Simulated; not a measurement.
# B17P16: nudged elastic band (part 3 of 4)

B17P16 (defect cell, 33 atoms in the cell); DFT PBE, scalar-relativistic, plane waves, PAW, spin-polarised; cutoff 420 eV, 2×2×2 k-mesh, Gaussian smearing of 0.02 eV, collinear spins. The structure derives from a Materials Project entry. It belongs to a series of runs on one base structure; here: climbing-image band for the jump of B by 1.49 A.

## Log, continued
```
NEB image 1
preconditioner: auto → Resta (q_TF=auto, 2.288 Å⁻¹)  ε∞=5.2  [insulator: Δε(μ)=0.150 eV  Ē_g=10.726 eV  σ=0.020 eV  W_gap=1.00  n_scr=78 (ndim 8)  ℏωp=21.9 eV  f_vac=0.000  D(μ)=0.00/eV (n_scr^D=0)  ε∞_Penn≈5.2]
spin=Collinear: Resta preconditioning applied to the charge; magnetization (m = ρ↑ − ρ↓) channel mixes plain (no charge-response kernel on spin).
SCF 63 converged in 7 iterations: F = -14748.806770 eV  dr2 = 6.33e-11
NEB image 2
preconditioner: auto → Resta (q_TF=auto, 2.288 Å⁻¹)  ε∞=5.2  [insulator: Δε(μ)=0.227 eV  Ē_g=10.722 eV  σ=0.020 eV  W_gap=1.00  n_scr=78 (ndim 8)  ℏωp=21.9 eV  f_vac=0.000  D(μ)=0.00/eV (n_scr^D=0)  ε∞_Penn≈5.2]
spin=Collinear: Resta preconditioning applied to the charge; magnetization (m = ρ↑ − ρ↓) channel mixes plain (no charge-response kernel on spin).
the starting moments were not kept: the SCF closed with an absolute magnetisation of 2.9e-5 μB, where they sum to 0.13 μB in size (1 site). That is at most 0.1 of that sum. Measured as dr2_m measures the in/out step, that magnetisation stands 5.8e-11 eV from none, at or under the dr2_threshold of 1.0e-7 eV: it is no larger than a step whose dr2_m would equal this threshold.
SCF 64 converged in 5 iterations: F = -14749.167629 eV  dr2 = 3.39e-9
NEB image 3
preconditioner: auto → Resta (q_TF=auto, 2.288 Å⁻¹)  ε∞=5.2  [insulator: Δε(μ)=0.185 eV  Ē_g=10.721 eV  σ=0.020 eV  W_gap=1.00  n_scr=78 (ndim 8)  ℏωp=21.9 eV  f_vac=0.000  D(μ)=0.00/eV (n_scr^D=0)  ε∞_Penn≈5.2]
spin=Collinear: Resta preconditioning applied to the charge; magnetization (m = ρ↑ − ρ↓) channel mixes plain (no charge-response kernel on spin).
the starting moments were not kept: the SCF closed with an absolute magnetisation of 1.6e-5 μB, where they sum to 0.13 μB in size (1 site). That is at most 0.1 of that sum. Measured as dr2_m measures the in/out step, that magnetisation stands 1.5e-11 eV from none, at or under the dr2_threshold of 1.0e-7 eV: it is no larger than a step whose dr2_m would equal this threshold.
SCF 65 converged in 5 iterations: F = -14749.316600 eV  dr2 = 1.12e-8
NEB image 4
preconditioner: auto → Resta (q_TF=auto, 2.288 Å⁻¹)  ε∞=5.2  [insulator: Δε(μ)=0.194 eV  Ē_g=10.722 eV  σ=0.020 eV  W_gap=1.00  n_scr=78 (ndim 8)  ℏωp=21.9 eV  f_vac=0.000  D(μ)=0.00/eV (n_scr^D=0)  ε∞_Penn≈5.2]
spin=Collinear: Resta preconditioning applied to the charge; magnetization (m = ρ↑ − ρ↓) channel mixes plain (no charge-response kernel on spin).
the starting moments were not kept: the SCF closed with an absolute magnetisation of 2.9e-5 μB, where they sum to 0.13 μB in size (1 site). That is at most 0.1 of that sum. Measured as dr2_m measures the in/out step, that magnetisation stands 5.3e-11 eV from none, at or under the dr2_threshold of 1.0e-7 eV: it is no larger than a step whose dr2_m would equal this threshold.
SCF 66 converged in 6 iterations: F = -14748.852740 eV  dr2 = 1.39e-9
NEB image 5
preconditioner: auto → Resta (q_TF=auto, 2.288 Å⁻¹)  ε∞=5.2  [insulator: Δε(μ)=0.146 eV  Ē_g=10.734 eV  σ=0.020 eV  W_gap=1.00  n_scr=78 (ndim 8)  ℏωp=21.9 eV  f_vac=0.000  D(μ)=0.00/eV (n_scr^D=0)  ε∞_Penn≈5.2]
spin=Collinear: Resta preconditioning applied to the charge; magnetization (m = ρ↑ − ρ↓) channel mixes plain (no charge-response kernel on spin).
SCF 67 converged in 7 iterations: F = -14748.870985 eV  dr2 = 7.66e-11
NEB image 2
NSCF: frozen V_eff on 4 k-points
NEB image 3
NSCF: frozen V_eff on 4 k-points
NEB image 4
NSCF: frozen V_eff on 4 k-points
NEB image 5
NSCF: frozen V_eff on 4 k-points
NEB image 1
NSCF: frozen V_eff on 4 k-points
the band table was solved once a step of the walk had ended and its energy, with any forces and stress, was formed, with the checks that follow a solve (3575 applications of the Hamiltonian). They found nothing against the state; the energy, forces and stress were not computed again (output.eigenvalues in the input reference)
NEB iter  13: max|band force component| = 1.820e-2 eV/Å  barrier→ = 0.1762 eV  barrier← = 0.1762 eV  CI = image 1  Δτ_max = 0.0000 Å  (30 SCF iters)
  M     (μB):  +1.0000  +1.0000  +0.0000  -0.0000  +0.0000  +1.0000  +1.0000
  M_abs (μB):   1.0227   1.0391   0.0000   0.0000   0.0000   1.0345   1.0228
NEB image 0, for a test of the images' electronic states
Initial wavefunctions: pseudopotential atomic-orbital guess (no wavefunctions were taken with the density)
preconditioner: auto → Resta (q_TF=auto, 2.288 Å⁻¹)  ε∞=5.2  [insulator: Δε(μ)=0.134 eV  Ē_g=10.745 eV  σ=0.020 eV  W_gap=1.00  n_scr=78 (ndim 8)  ℏωp=21.9 eV  f_vac=0.000  D(μ)=0.00/eV (n_scr^D=0)  ε∞_Penn≈5.2]
spin=Collinear: Resta preconditioning applied to the charge; magnetization (m = ρ↑ − ρ↓) channel mixes plain (no charge-response kernel on spin).
SCF 68 converged in 10 iterations: F = -14748.982998 eV  dr2 = 3.37e-10
NEB image 1, for a test of the images' electronic states
preconditioner: auto → Resta (q_TF=auto, 2.288 Å⁻¹)  ε∞=5.2  [insulator: Δε(μ)=0.036 eV  Ē_g=10.740 eV  σ=0.020 eV  W_gap=0.58  n_scr=78 (ndim 8)  ℏωp=21.9 eV  f_vac=0.000  D(μ)=19.64/eV (n_scr^D=176)  ε∞_Penn≈5.2]
spin=Collinear: Resta preconditioning applied to the charge; magnetization (m = ρ↑ − ρ↓) channel mixes plain (no charge-response kernel on spin).
SCF 69 converged in 10 iterations: F = -14748.806770 eV  dr2 = 7.67e-10
NEB image 1, for a test of the images' electronic states
preconditioner: auto → Kerker (q_TF=auto, 2.288 Å⁻¹)  [metal: Δε(μ)=0.011 eV  Ē_g=10.722 eV  σ=0.020 eV  W_gap=0.29  n_scr=78 (ndim 8)  ℏωp=21.9 eV  f_vac=0.000  D(μ)=26.27/eV (n_scr^D=320)]
spin=Collinear: Kerker preconditioning applied to the charge; magnetization (m = ρ↑ − ρ↓) channel mixes plain (no charge-response kernel on spin).
preconditioner: auto → Resta (q_TF=auto, 2.288 Å⁻¹)  ε∞=5.2  [insulator: Δε(μ)=0.044 eV  Ē_g=10.725 eV  σ=0.020 eV  W_gap=0.54  n_scr=78 (ndim 8)  ℏωp=21.9 eV  f_vac=0.000  D(μ)=16.90/eV (n_scr^D=140)  ε∞_Penn≈5.2]
spin=Collinear: Resta preconditioning applied to the charge; magnetization (m = ρ↑ − ρ↓) channel mixes plain (no charge-response kernel on spin).
SCF 70 converged in 12 iterations: F = -14748.806770 eV  dr2 = 1.46e-10
NEB image 6, for a test of the images' electronic states
preconditioner: auto → Resta (q_TF=auto, 2.288 Å⁻¹)  ε∞=5.2  [insulator: Δε(μ)=0.149 eV  Ē_g=10.745 eV  σ=0.020 eV  W_gap=1.00  n_scr=78 (ndim 8)  ℏωp=21.9 eV  f_vac=0.000  D(μ)=0.00/eV (n_scr^D=0)  ε∞_Penn≈5.2]
spin=Collinear: Resta preconditioning applied to the charge; magnetization (m = ρ↑ − ρ↓) channel mixes plain (no charge-response kernel on spin).
SCF 71 converged in 10 iterations: F = -14748.982998 eV  dr2 = 3.77e-11
NEB image 2, for a test of the images' electronic states
preconditioner: auto → Resta (q_TF=auto, 2.288 Å⁻¹)  ε∞=5.2  [insulator: Δε(μ)=0.073 eV  Ē_g=10.734 eV  σ=0.020 eV  W_gap=0.99  n_scr=78 (ndim 8)  ℏωp=21.9 eV  f_vac=0.000  D(μ)=0.69/eV (n_scr^D=0)  ε∞_Penn≈5.2]
spin=Collinear: Resta preconditioning applied to the charge; magnetization (m = ρ↑ − ρ↓) channel mixes plain (no charge-response kernel on spin).
SCF 72 converged in 10 iterations: F = -14749.167629 eV  dr2 = 5.88e-10
NEB image 5, for a test of the images' electronic states
preconditioner: auto → Kerker (q_TF=auto, 2.288 Å⁻¹)  [metal: Δε(μ)=0.007 eV  Ē_g=10.732 eV  σ=0.020 eV  W_gap=0.20  n_scr=78 (ndim 8)  ℏωp=21.9 eV  f_vac=0.000  D(μ)=27.39/eV (n_scr^D=320)]
spin=Collinear: Kerker preconditioning applied to the charge; magnetization (m = ρ↑ − ρ↓) channel mixes plain (no charge-response kernel on spin).
preconditioner: auto → Resta (q_TF=auto, 2.288 Å⁻¹)  ε∞=5.2  [insulator: Δε(μ)=0.034 eV  Ē_g=10.735 eV  σ=0.020 eV  W_gap=0.60  n_scr=78 (ndim 8)  ℏωp=21.9 eV  f_vac=0.000  D(μ)=23.31/eV (n_scr^D=224)  ε∞_Penn≈5.2]
spin=Collinear: Resta preconditioning applied to the charge; magnetization (m = ρ↑ − ρ↓) channel mixes plain (no charge-response kernel on spin).
SCF 73 converged in 12 iterations: F = -14748.870985 eV  dr2 = 9.96e-11
NEB image 4, for a test of the images' electronic states
preconditioner: auto → Resta (q_TF=auto, 2.288 Å⁻¹)  ε∞=5.2  [insulator: Δε(μ)=0.160 eV  Ē_g=10.734 eV  σ=0.020 eV  W_gap=1.00  n_scr=78 (ndim 8)  ℏωp=21.9 eV  f_vac=0.000  D(μ)=0.00/eV (n_scr^D=0)  ε∞_Penn≈5.2]
spin=Collinear: Resta preconditioning applied to the charge; magnetization (m = ρ↑ − ρ↓) channel mixes plain (no charge-response kernel on spin).
SCF 74 converged in 12 iterations: F = -14748.852740 eV  dr2 = 1.55e-10
NEB image 3, for a test of the images' electronic states
preconditioner: auto → Resta (q_TF=auto, 2.288 Å⁻¹)  ε∞=5.2  [insulator: Δε(μ)=0.177 eV  Ē_g=10.724 eV  σ=0.020 eV  W_gap=1.00  n_scr=78 (ndim 8)  ℏωp=21.9 eV  f_vac=0.000  D(μ)=0.00/eV (n_scr^D=0)  ε∞_Penn≈5.2]
spin=Collinear: Resta preconditioning applied to the charge; magnetization (m = ρ↑ − ρ↓) channel mixes plain (no charge-response kernel on spin).
SCF 75 converged in 9 iterations: F = -14749.316600 eV  dr2 = 4.20e-10
NEB image 4, for a test of the images' electronic states
preconditioner: auto → Resta (q_TF=auto, 2.288 Å⁻¹)  ε∞=5.2  [insulator: Δε(μ)=0.104 eV  Ē_g=10.718 eV  σ=0.020 eV  W_gap=1.00  n_scr=78 (ndim 8)  ℏωp=21.9 eV  f_vac=0.000  D(μ)=0.03/eV (n_scr^D=0)  ε∞_Penn≈5.2]
spin=Collinear: Resta preconditioning applied to the charge; magnetization (m = ρ↑ − ρ↓) channel mixes plain (no charge-response kernel on spin).
SCF 76 converged in 11 iterations: F = -14748.852740 eV  dr2 = 1.29e-11
NEB image 5, for a test of the images' electronic states
preconditioner: auto → Resta (q_TF=auto, 2.288 Å⁻¹)  ε∞=5.2  [insulator: Δε(μ)=0.099 eV  Ē_g=10.739 eV  σ=0.020 eV  W_gap=1.00  n_scr=78 (ndim 8)  ℏωp=21.9 eV  f_vac=0.000  D(μ)=0.04/eV (n_scr^D=0)  ε∞_Penn≈5.2]
spin=Collinear: Resta preconditioning applied to the charge; magnetization (m = ρ↑ − ρ↓) channel mixes plain (no charge-response kernel on spin).
SCF 77 converged in 10 iterations: F = -14748.870985 eV  dr2 = 5.34e-11
NEB image 3, for a test of the images' electronic states
preconditioner: auto → Resta (q_TF=auto, 2.288 Å⁻¹)  ε∞=5.2  [insulator: Δε(μ)=0.152 eV  Ē_g=10.729 eV  σ=0.020 eV  W_gap=1.00  n_scr=78 (ndim 8)  ℏωp=21.9 eV  f_vac=0.000  D(μ)=0.00/eV (n_scr^D=0)  ε∞_Penn≈5.2]
spin=Collinear: Resta preconditioning applied to the charge; magnetization (m = ρ↑ − ρ↓) channel mixes plain (no charge-response kernel on spin).
SCF 78 converged in 9 iterations: F = -14749.316600 eV  dr2 = 2.30e-10
NEB image 2, for a test of the images' electronic states
iter 1 solved again at ethr=3.36e-4 eV; its pass at ethr=3.10e-3 eV (dr2=4.40e-1 eV) is discarded
SCF iter   1: F=—  HF=-14749.253277 eV  |F-HF|=—  |Δ(HF+E_count)|=         —  Δρ=6.26e-3 (↑6.10e-3 ↓6.26e-3)  dr2=4.42e-1  dr2_m=2.29e-4  M=0.000 μB ∫|m|=0.020 μB  β_m=0.30  ethr=3.36e-4  ⟨swp⟩=6.0  Hψ=5396  notcnv=0
preconditioner: auto → Resta (q_TF=auto, 2.288 Å⁻¹)  ε∞=5.2  [insulator: Δε(μ)=0.245 eV  Ē_g=10.721 eV  σ=0.020 eV  W_gap=1.00  n_scr=78 (ndim 8)  ℏωp=21.9 eV  f_vac=0.000  D(μ)=0.00/eV (n_scr^D=0)  ε∞_Penn≈5.2]
spin=Collinear: Resta preconditioning applied to the charge; magnetization (m = ρ↑ − ρ↓) channel mixes plain (no charge-response kernel on spin).
SCF iter   2: F=—  HF=-14749.200030 eV  |F-HF|=—  |Δ(HF+E_count)|=   5.32e-2  Δρ=4.40e-3 (↑4.28e-3 ↓4.40e-3)  dr2=1.95e-1  dr2_m=1.36e-4  M=0.000 μB ∫|m|=0.016 μB  β_m=0.61  ethr=3.36e-4  ⟨swp⟩=2.2  Hψ=955  notcnv=0
SCF iter   3: F=—  HF=-14749.167164 eV  |F-HF|=—  |Δ(HF+E_count)|=   3.29e-2  Δρ=5.41e-4 (↑5.33e-4 ↓5.41e-4)  dr2=2.51e-3  dr2_m=1.07e-5  M=0.000 μB ∫|m|=0.007 μB  β_m=0.67  ethr=1.49e-4  ⟨swp⟩=3.6  Hψ=1786  notcnv=0
SCF iter   4: F=—  HF=-14749.167626 eV  |F-HF|=—  |Δ(HF+E_count)|=   4.62e-4  Δρ=1.35e-4 (↑1.35e-4 ↓1.20e-4)  dr2=2.03e-4  dr2_m=2.18e-6  M=0.000 μB ∫|m|=0.004 μB  β_m=0.78  ethr=1.92e-6  ⟨swp⟩=2.0  Hψ=1492  notcnv=0  defer=1
SCF iter   5: F=—  HF=-14749.167700 eV  |F-HF|=—  |Δ(HF+E_count)|=   7.32e-5  Δρ=3.12e-5 (↑3.12e-5 ↓3.05e-5)  dr2=1.69e-5  dr2_m=3.66e-7  M=0.000 μB ∫|m|=0.002 μB  β_m=0.83  ethr=1.55e-7  ⟨swp⟩=2.0  Hψ=1188  notcnv=0  defer=1
SCF iter   6: F=—  HF=-14749.167628 eV  |F-HF|=—  |Δ(HF+E_count)|=   7.14e-5  Δρ=8.73e-6 (↑8.68e-6 ↓8.73e-6)  dr2=9.64e-7  dr2_m=7.08e-8  M=0.000 μB ∫|m|=0.001 μB  β_m=0.91  ethr=1.29e-8  ⟨swp⟩=2.0  Hψ=1192  notcnv=0  defer=1
iter 7 did not close the SCF: its close was put off for a magnetic moment that had not settled (scf_convergence_deferred on its scf_iter line)
SCF iter   7: F=-14749.167629 eV  HF=-14749.167629 eV  |F-HF|=1.78e-8  |Δ(HF+E_count)|=   9.86e-7  Δρ=2.63e-6 (↑2.06e-6 ↓2.63e-6)  dr2=6.51e-8  dr2_m=8.23e-9  M=0.000 μB ∫|m|=0.000 μB  β_m=0.96  ethr=7.63e-11  ⟨swp⟩=5.0  Hψ=2408  notcnv=0
iter 8 did not close the SCF: its close was put off for a magnetic moment that had not settled (scf_convergence_deferred on its scf_iter line)
SCF iter   8: F=-14749.167629 eV  HF=-14749.167629 eV  |F-HF|=1.04e-10  |Δ(HF+E_count)|=   5.42e-8  Δρ=8.27e-7 (↑6.90e-7 ↓8.27e-7)  dr2=6.26e-9  dr2_m=1.25e-9  M=0.000 μB ∫|m|=0.000 μB  β_m=0.98  ethr=4.97e-11  ⟨swp⟩=2.0  Hψ=2165  notcnv=0
iter 9 did not close the SCF: its close was put off for a magnetic moment that had not settled (scf_convergence_deferred on its scf_iter line)
SCF iter   9: F=-14749.167629 eV  HF=-14749.167629 eV  |F-HF|=2.55e-11  |Δ(HF+E_count)|=   5.25e-9  Δρ=2.90e-7 (↑2.90e-7 ↓2.13e-7)  dr2=4.98e-10  dr2_m=1.69e-10  M=0.000 μB ∫|m|=0.000 μB  β_m=0.99  ethr=4.78e-12  ⟨swp⟩=1.0  Hψ=2084  notcnv=0
SCF iter  10: F=-14749.167629 eV  HF=-14749.167629 eV  |F-HF|=1.27e-11  |Δ(HF+E_count)|=  5.68e-10  Δρ=9.18e-8 (↑8.98e-8 ↓9.18e-8)  dr2=4.77e-11  dr2_m=2.37e-11  M=0.000 μB ∫|m|=0.000 μB  ethr=1.00e-12  ⟨swp⟩=1.0  Hψ=2072  notcnv=0
SCF 79 converged in 10 iterations: F = -14749.167629 eV  dr2 = 4.77e-11
```

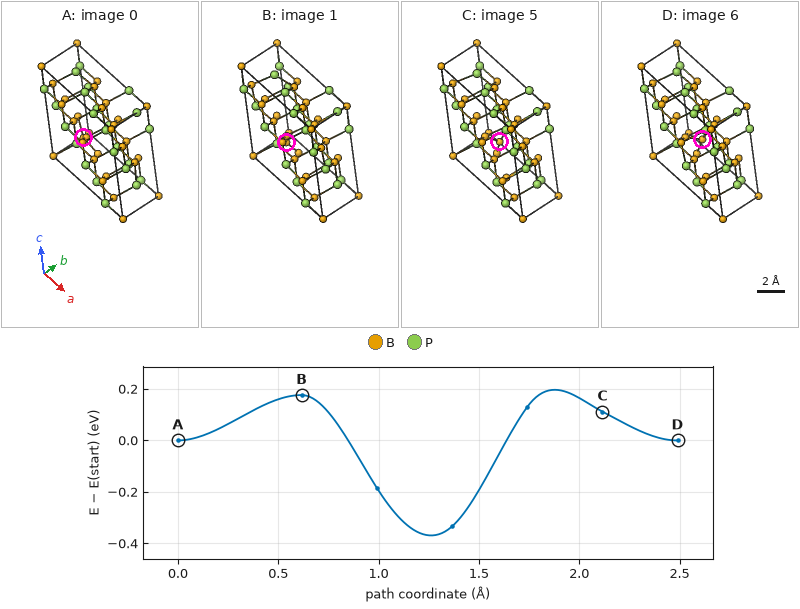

Figure 1. Images of the last band (counted from 0; ball-and-stick, simulation cell, seen slightly off an axis), with the moving atom and its periodic copies ringed, above the energy along the path; the line is a cubic interpolation that uses the forces. The highest image is number 1, 0.176 eV above the start and 0.176 eV above the end (the climbing image); start and end have the same energy. The path is 2.49 Å long, and B33 moves most (1.49 Å). The band converged in 13 iterations.

```
WARN: NEB end point (image 6): the path dips 0.333603 eV below it before the top, so the barrier from the dip is that much higher. The path crosses a lower well, or the end point is a saddle point, which neb.relax_end_points tests for
SCF converged after 7 iterations
Magnetization: 1.0000 μB (66.0000 up, 65.0000 down)
Absolute magnetization: 1.0391 μB (∫|ρ↑−ρ↓|, with the PAW one-centre terms)
Spin contamination: 0.0076 ħ² per cell (⟨S²⟩ above its minimum at these occupations)
Per-site moments (μB) at R_I (Å): [(0.012319046100599624, 0.707613820518574), (0.004151979057272934, 0.8005591599152749), (0.004711480176557448, 0.7983697126120528), (0.004149066475681162, 0.8072472250326467), (0.03215071269577952, 0.8074548342431503), (0.0019442616887965967, 0.8103522339375725), (0.005591418549424247, 0.8079501416066815), (0.00471094909490733, 0.7983667482660195), (0.012920476164400063, 0.8117584622114293), (0.012370747026734796, 0.7926259661349037), (0.00414947445192054, 0.8072444389134019), (0.00935512227820273, 0.7740429745405555), (0.001944729613905452, 0.8103525598431175), (0.004151350318301488, 0.8005597401302392), (0.032147225693341365, 0.8074511632795), (0.012316716026640702, 0.7076138518342922), (0.018188842659317275, 0.7353533604554175), (0.0030337745823295023, 0.8085008937362241), (0.0033850550444918743, 0.8005597401302392), (0.003384342445029917, 0.8005591599152749), (0.016789871490543184, 0.8089317472514763), (0.003918841033806985, 0.8129967145108402), (0.00592985294842281, 0.7907355545858633), (0.006410630352015129, 0.8108748148132184), (0.01679195068023821, 0.8089336106649674), (0.003032789552809577, 0.8085027937247068), (0.0012202266538338176, 0.8079501416066815), (0.002674899460780751, 0.7982219513793101), (0.002368981042530998, 0.8116248128153454), (0.005930782801523767, 0.7907372273070384), (0.0026744375980853625, 0.7982184059234873), (0.0039205235702804144, 0.8129955860493784), (0.13418378715476906, 0.707613820518574)]
Free energy (F): -14748.806770 eV
Harris-Foulkes:  -14748.806770 eV  (|F-HF|=1.46e-11)
Internal energy: -14748.806770 eV  (E = F + TS)
E sigma→0 (E₀):  -14748.806770 eV
Fermi energy:    10.217106 eV
--- Per-component energies (eV) ---
  E_band       = 380.732016
  E_kinetic    = 2003.784045
  E_local      = -1107.453393  (includes V_loc(G=0)·N_el)
  E_nonlocal   = 733.343707
  E_hartree    = 283.171119
  E_xc         = -1551.669489
  E_vxc        = -1649.157024  (∫ρ·V_xc dr)
  E_paw        = -10446.108708  (= ΣΔE_a)
  E_vpaw       = -166.127550  (= ΣTr[D̂ρ^β])
  E_aug_tail   = 0.000003  (compensation charges beyond the density's cutoff)
  E_ewald      = -4663.874055
  E_smearing   = -0.000000  (= −TS)
  E_closure    = 0.000000  (closes the sum)
  Σ components = -14748.806770   (vs F -14748.806770, Δ=0.00e0)
```

Run time: a run of the PBE path search behind this (33 atoms in its input) took 25 min (wall time) on 4 threads of Arm Neoverse V1, with a peak memory of 2.9 GiB. Launch command: `dft run input.yaml --threads 4 --pin off --max-ram 8192MiB --backend cpu --events-out ev --progress --plain --runs-dir out`. The host was shared with other jobs. The program was a development build.
